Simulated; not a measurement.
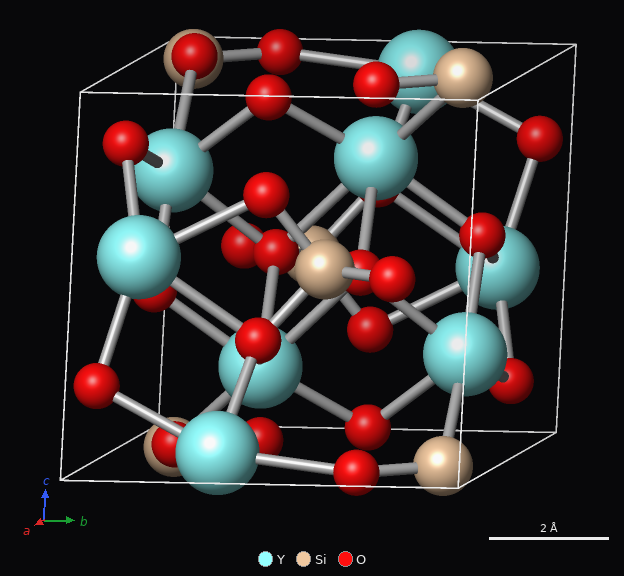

Ball-and-stick representation of a periodic structure, projected slightly off an axis. Thin lines show the conventional unit cell, with boundary atoms drawn in all their periodic places.

The cell is given by a = 9.04 Å, b = 6.85 Å, c = 6.68 Å, α = 90.00°, β = 105.95°, γ = 90.00°.

The composition is Y2SiO5.

**What is the coordination of Si?**

Four O in a distorted tetrahedral arrangement at about 1.6 to 1.7 Å.

**What kind of network do the bonds form?**

The bonds build a three-dimensional framework.

Starting structure: a structure listed in the Materials Project. Earlier steps of the study may have refined or changed the cell and positions. It was run through an electronic-structure code as a DFT input.

Time and hardware: the run behind this (32 atoms in its input) needed 2.7 min (wall time) on one thread of Arm Neoverse V1. The host was shared, and the program was a development build.
